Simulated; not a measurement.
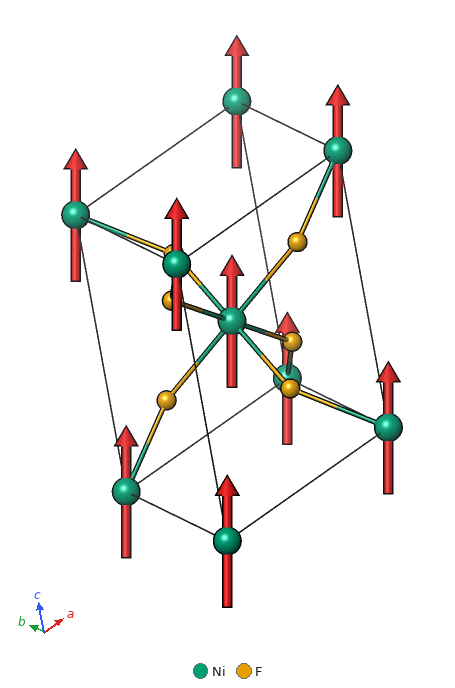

Crystal structure, ball-and-stick style, seen slightly off an axis. One cell (the run's own, in a reduced setting) is outlined, and atoms on its boundary appear in each equivalent place. Arrows are the site magnetic moments above 0.25 μB (those induced on non-metal atoms are left out); longer means larger, and red and blue are up and down (without spin-orbit coupling the axis itself is arbitrary).

This is the state reached for NiF$_{3}$. Electronic-structure method: unnamed code, DFT PBE, scalar-relativistic, plane waves, PAW. Parameters: a 420 eV plane-wave basis, k-points about 0.13 Å⁻¹ apart, Gaussian smearing of 0.1 eV, collinear spins.

Which kind of magnetic order is this?

Ferromagnetic (within this cell). Site moments: 2 Ni +0.8 μB. The net spin moment of the whole cell is 2.0 μB, including what lies between the atoms and on sites without an arrow.

Origin of the cell: a structure listed in the Materials Project. Atoms and cell were optimised with DFT PBE, scalar-relativistic, plane waves, PAW.

Time and hardware: the PBE cell relaxation behind this (8 atoms in its input) took 5.6 min of wall time on one thread of Intel Xeon Platinum 8375C (Ice Lake), with a peak memory of 1.3 GiB. The host was shared, and the program was a development build.
